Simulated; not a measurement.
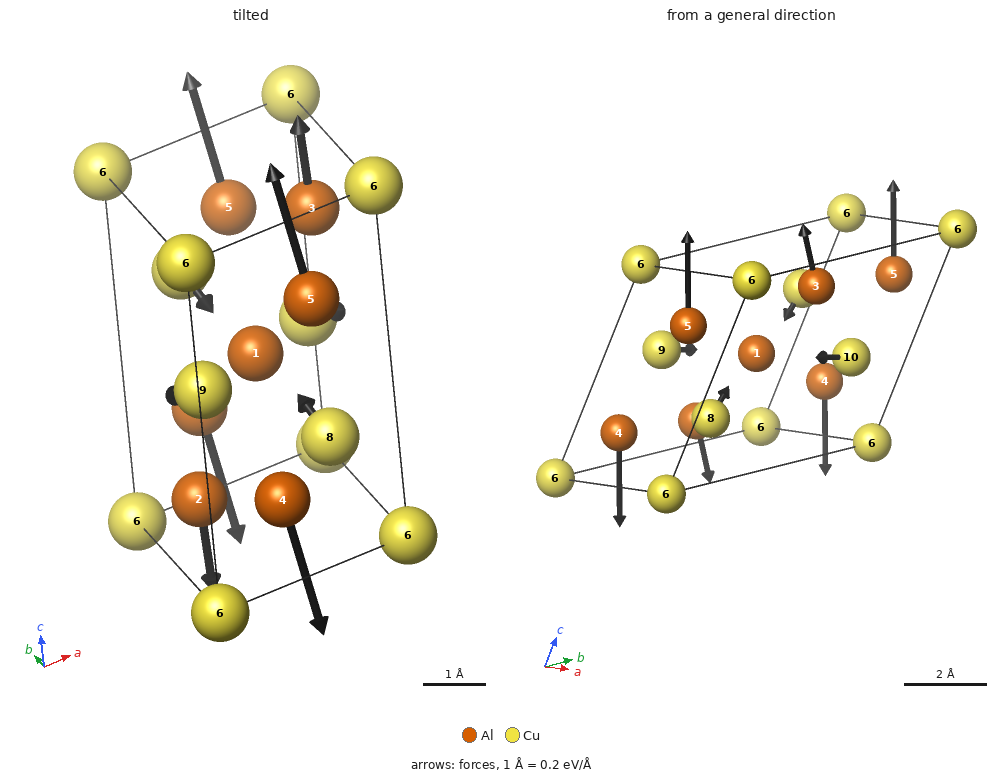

Spheres-only drawing of the structure, looking slightly off an axis and from a general direction. The lines enclose the cell (the run's own, in a reduced setting); boundary atoms appear with their images. The arrows are the computed forces on the atoms.

System: AlCu. Run with DFT PBEsol, scalar-relativistic, plane waves, PAW and these settings: a kinetic-energy cutoff of 420 eV, k-points about 0.18 Å⁻¹ apart, Gaussian smearing of 0.15 eV, no spin polarisation.

### Do the forces show a relaxed structure?

No. The atoms still feel forces of up to about 0.39 eV/Å, far above a usual threshold of 0.01 to 0.03 eV/Å.

### Which atom carries the strongest force?

Al4 and Al5, about 0.39 eV/Å.

The structure was taken from a structure as deposited in the Crystallography Open Database. The cell was then strained or its atoms displaced on purpose. A calculation with the program used it as input.

The PBEsol single point behind this (10 atoms in its input) needed 36 s on 2 threads of virtual AMD Turin (Zen 5), with a peak memory of 1.3 GiB. The host was shared with other jobs. The program was a development build.
